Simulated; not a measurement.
# WSe₂: 7 runs along one coordinate

System: WSe₂ (Cm, 3 atoms in the cell).
Method: DFT r2SCAN, scalar-relativistic, plane waves, PAW, no spin polarisation.

The 7 runs differ only in the geometry, by a shift of atoms along one path in a fixed cell. The shift s is measured from run 4: Se2 moves along the Cartesian direction (0.00, −0.76, −0.66). The structure derives from a Materials Project entry.

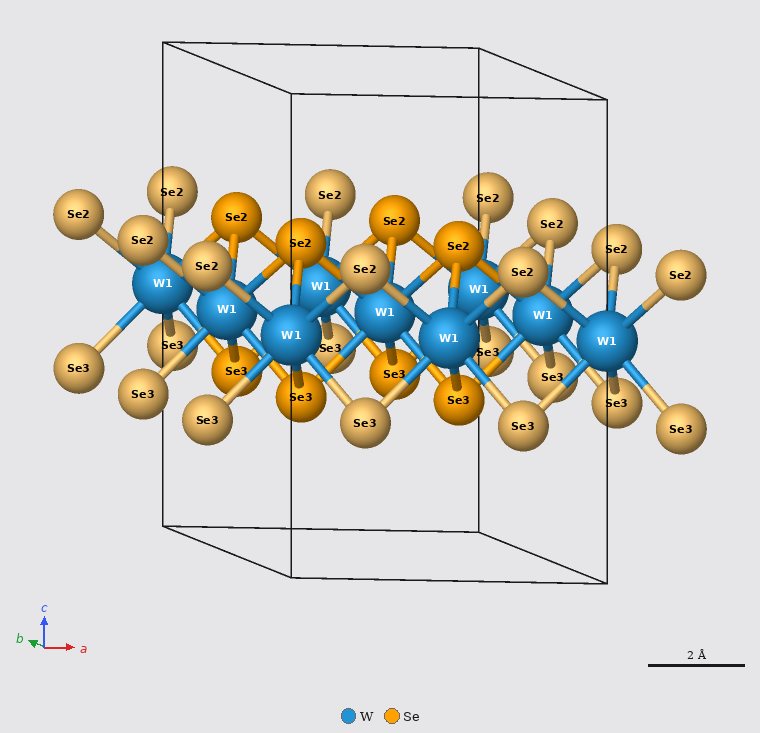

Figure 1. The structure of run 4 (ball-and-stick view of the 2 × 2 repeat of the cell, with the vacuum cut short, seen slightly off an axis; neighbours outside the cell are drawn fainter; atoms are numbered from 1 in the order of the input). An atom can appear more than once, as a periodic image.

**Input of run 4**
```yaml
crystal:
  lattice:
    - [3.3179375931, 0.0, 0.0]
    - [-1.6589687966, 2.8734182438, 0.0]
    - [0.0, 0.0, 16.65814242]
  atoms:
    - { symbol: W, position: [0.0, 0.0, 0.0] }
    - { symbol: Se, position: [0.3234763434, 0.6469526869, 0.0968357358] }
    - { symbol: Se, position: [0.3333333333, 0.6666666667, 0.90021348] }
basis:
  ecutwfc: 500
kpoints:
  mp_grid: { grid: [12, 12, 2] }
hamiltonian:
  xc: r2scan
scf:
  occupations: { method: gaussian, width: 0.05 }
output:
  forces: true
  stress: true
  eigenvalues: true
```

Command:
```bash
dft run input.yaml --threads 2 --pin off --max-ram 5120MiB --backend cpu --events-out ev --progress --plain --runs-dir out
```

Run 3 differs from it as follows:
```diff
-    - { symbol: Se, position: [0.3234763434, 0.6469526869, 0.0968357358] }
+    - { symbol: Se, position: [0.3431903232, 0.6863806464, 0.1027373042] }
```

**Results, with one run withheld**

| run | shift s of Se2 (Å) | free energy per atom, from the lowest run given (meV) | pressure (GPa) | gap on the mesh (eV) | force along the path (eV/Å) |
| --- | --- | --- | --- | --- | --- |
| 1 | −0.3750 | 126.77 | −2.63 | 1.41 | 2.345 |
| 2 | −0.2250 | 29.12 | −1.59 | 1.65 | 1.482 |
| 3 | −0.1500 | ? | ? | ? | ? |
| 4 | 0.0000 | 0.00 | 0.77 | 1.58 | −1.008 |
| 5 | 0.1500 | 119.28 | 3.24 | 1.31 | −3.999 |
| 6 | 0.1875 | 175.38 | 4.02 | 1.18 | −4.996 |
| 7 | 0.2250 | 244.71 | 4.88 | 1.04 | −6.118 |

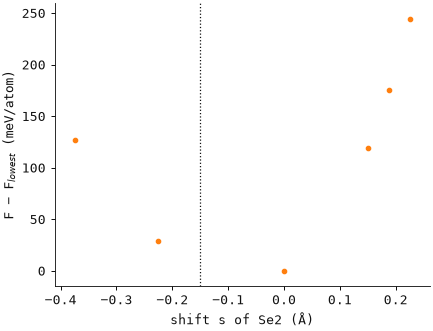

Figure 2. Free energy per atom of the runs given; the dotted line marks run 3.

Fit the runs given and predict run 3.

A cubic polynomial in the coordinate, fitted to the 6 runs given, misses them by at most 1.77 meV per atom. With x = s + 0.0062, it reads F = −3.8705 + 322.25 x + 2690 x² + 2326.3 x³ (meV per atom). At run 3 it gives −1.50 meV per atom, and the run itself gives −0.31. The slope of the fit gives a force −dF/ds of 0.921 eV/Å along the path (summed over the atoms that move), and the printed forces give 0.846 eV/Å. The fit has its minimum at s = −0.0717 Å. The fit misses that run by 1.19 meV per atom. The gap on the mesh lies between 1.04 eV (run 7) and 1.68 eV (run 3); run 3 has 1.68 eV. These are gaps of this functional on this mesh, which can miss the band edges; they aren't the measured gap.

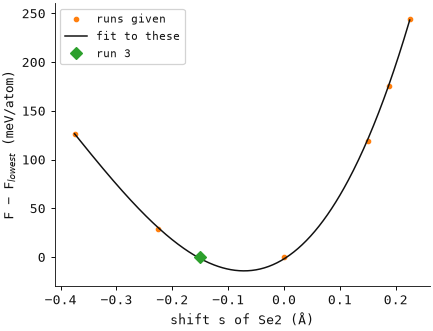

Figure 3. The fit and the withheld run.

**Output, shortened to warnings, some set-up lines, iterations and results (run 3)**
```
Basis set: ecut = 500 eV, 3973 PW (Γ), exchange–correlation on 100×100×500 points (64 copies of the dense FFT grid, shifted against one another)
Symmetry: 2 space group operations
k-points: 86 of 288 (time reversal used)
Initial density: superposition of atomic densities (neutral atoms: chi_scale 0, normalization atom), corrected by the library's trained network
[...]
SCF iter   1: F=—  HF=-21355.246486 eV  |F-HF|=—  |Δ(HF+E_count)|=         —  Δρ=3.59e-3  dr2=1.48e-2  dr2_τ=4.03e-2  ethr=1.77e-3  ⟨swp⟩=8.4  Hψ=11491  notcnv=0
SCF iter   2: F=—  HF=-21355.303480 eV  |F-HF|=—  |Δ(HF+E_count)|=   5.70e-2  Δρ=2.29e-3  dr2=3.91e-3  dr2_τ=8.40e-4  ethr=3.21e-5  ⟨swp⟩=3.0  Hψ=5870  notcnv=0  defer=86
SCF iter   3: F=—  HF=-21355.307168 eV  |F-HF|=—  |Δ(HF+E_count)|=   3.69e-3  Δρ=1.30e-3  dr2=2.02e-3  dr2_τ=1.39e-4  ethr=8.49e-6  ⟨swp⟩=2.0  Hψ=3210  notcnv=0
SCF iter   4: F=—  HF=-21355.309052 eV  |F-HF|=—  |Δ(HF+E_count)|=   1.88e-3  Δρ=3.45e-4  dr2=5.54e-4  dr2_τ=3.39e-5  ethr=4.39e-6  ⟨swp⟩=2.0  Hψ=3390  notcnv=0
SCF iter   5: F=—  HF=-21355.309033 eV  |F-HF|=—  |Δ(HF+E_count)|=   1.95e-5  Δρ=1.08e-4  dr2=7.52e-5  dr2_τ=1.65e-6  ethr=1.20e-6  ⟨swp⟩=2.0  Hψ=2785  notcnv=0
SCF iter   6: F=—  HF=-21355.309022 eV  |F-HF|=—  |Δ(HF+E_count)|=   1.13e-5  Δρ=5.05e-5  dr2=4.29e-6  dr2_τ=2.05e-7  ethr=1.63e-7  ⟨swp⟩=2.0  Hψ=2944  notcnv=0
SCF iter   7: F=—  HF=-21355.309045 eV  |F-HF|=—  |Δ(HF+E_count)|=   2.33e-5  Δρ=1.57e-5  dr2=7.69e-7  dr2_τ=3.28e-8  ethr=9.32e-9  ⟨swp⟩=3.0  Hψ=3264  notcnv=0
SCF iter   8: F=-21355.309046 eV  HF=-21355.309046 eV  |F-HF|=1.32e-7  |Δ(HF+E_count)|=   1.03e-6  Δρ=4.17e-6  dr2=5.24e-8  dr2_τ=7.89e-10  ethr=2.17e-10  ⟨swp⟩=5.5  Hψ=11227 …
SCF 1 converged in 8 iterations: F = -21355.309046 eV  dr2 = 5.24e-8
SCF converged after 8 iterations
Free energy (F): -21355.309046 eV
Harris-Foulkes:  -21355.309046 eV  (|F-HF|=1.32e-7)
Internal energy: -21355.309046 eV  (E = F + TS)
E sigma→0 (E₀):  -21355.309046 eV
Fermi energy:    2.350213 eV
--- Per-component energies (eV) ---
  E_band       = -1385.767027
  E_kinetic    = 688.283394
  E_local      = -31783.408187  (includes V_loc(G=0)·N_el)
  E_nonlocal   = -1188.271465
  E_hartree    = 15532.851841
  E_xc         = -445.536347
  E_vxc        = -471.450437  (∫ρ·V_xc dr)
  E_paw        = -12443.770224  (= ΣΔE_a)
  E_vpaw       = 279.429929  (= ΣTr[D̂ρ^β])
  E_aug_tail   = -0.000475  (compensation charges beyond the density's cutoff)
  E_vtau       = 23.970820  (kinetic-family band-sum trace: ∫τ·v_τ [+ j·A + Jᵃ·Aᵃ] dr)
  E_ewald      = 8288.659908
  E_core_change = -4.117489  (= ΣΔE_core)
  E_smearing   = -0.000000  (= −TS)
  E_closure    = 0.000000  (closes the sum)
  Σ components = -21355.309046   (vs F -21355.309046, Δ=0.00e0)
--- Forces (eV/Å), atoms counted from 1 ---
  atom   1  W     -0.00000000     0.46707219     0.65502689
  atom   2  Se     0.00000000    -0.44274271    -0.78051594
  atom   3  Se     0.00000000    -0.02432565     0.12549737
  max |Σ_I F_I| component: 8.32e-6 eV/Å
--- Stress (GPa, compression-positive) ---
       -0.493379       0.000000       0.000000
        0.000000      -0.756606      -0.723616
        0.000000      -0.723616      -1.557952
  P = ⅓ Tr σ = -0.9360 GPa (-9.360 kbar)
```

Notes: Spin–orbit coupling is left out, which matters for W.

Run times: 7 timed runs behind this (r2SCAN single point; inputs of 3 atoms) took 8.8 to 9.8 s of wall time each (median 9.6 s), on 2 threads of AMD EPYC 9R45 (Zen 5). The hosts were shared with other jobs. The program was a development build.
